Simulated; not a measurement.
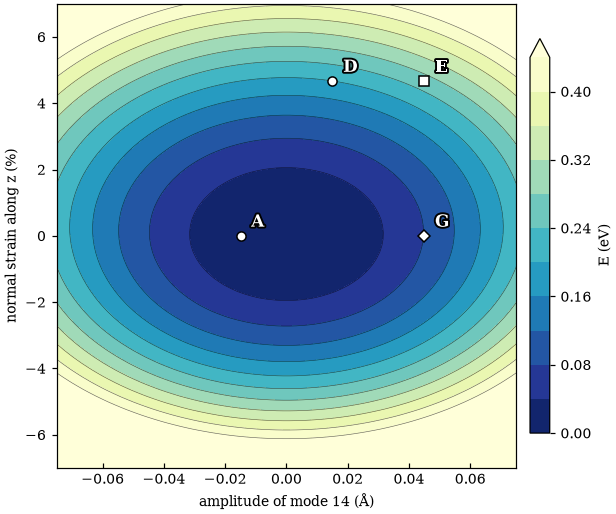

SnO2 (Pnnm, No. 58; 6 atoms in the cell). 
- The energy is mapped over a normal mode and a strain (zone-centre modes of the 6-atom cell of this scan) (x along [1 0 0], y along [0 1 0], z along [0 0 1] of the conventional cell).
- The first coordinate is: amplitude of mode 14 (558 cm⁻¹), largest displacement in the unstrained cell; the second: normal strain along z.
- Nothing is relaxed (the pattern is fixed in fractional coordinates).
- The scan uses an 11 × 7 grid; 42 points were computed and 35 follow by symmetry.
- Points are written as (first, second).
- All energies are given in eV per cell relative to the lowest grid point.
- All numbers below come from an electronic-structure code, DFT LDA, scalar-relativistic, plane waves, PAW. Settings: cutoff 520 eV, k-mesh 6×6×8 in the order of the run's cell vectors, gaussian smearing 0.05 eV, no spin polarisation.

Drawn: filled contours, one colour for all values above the top of the scale, lettered points. Between grid points the surface is interpolated.

Is E the lowest point of the computed grid?

No. E lies 0.26 eV above the lowest grid point, which is at (0.000 Å, 0.00 %).

Rank the lettered points by energy, lowest first.

A (0.009 eV), G (0.08 eV), D (0.20 eV), E (0.26 eV).

What kind of point is each of D, E: minimum, saddle, maximum or slope?

D: on a slope; E: on a slope. (In these two coordinates alone; a stationary point may lie a little off the grid point.)

PAW datasets: the set soft_1.

Cost: the run behind this (6 atoms in its input) took 8 min (wall time) on 2 threads of Intel Xeon Platinum 8375C (Ice Lake). Command: `dft run input.yaml --threads 2 --pin off --max-ram 4096MiB --backend cpu --events-out ev --progress --plain --runs-dir out`. The host was shared, so the time is rough. The program was a development build.
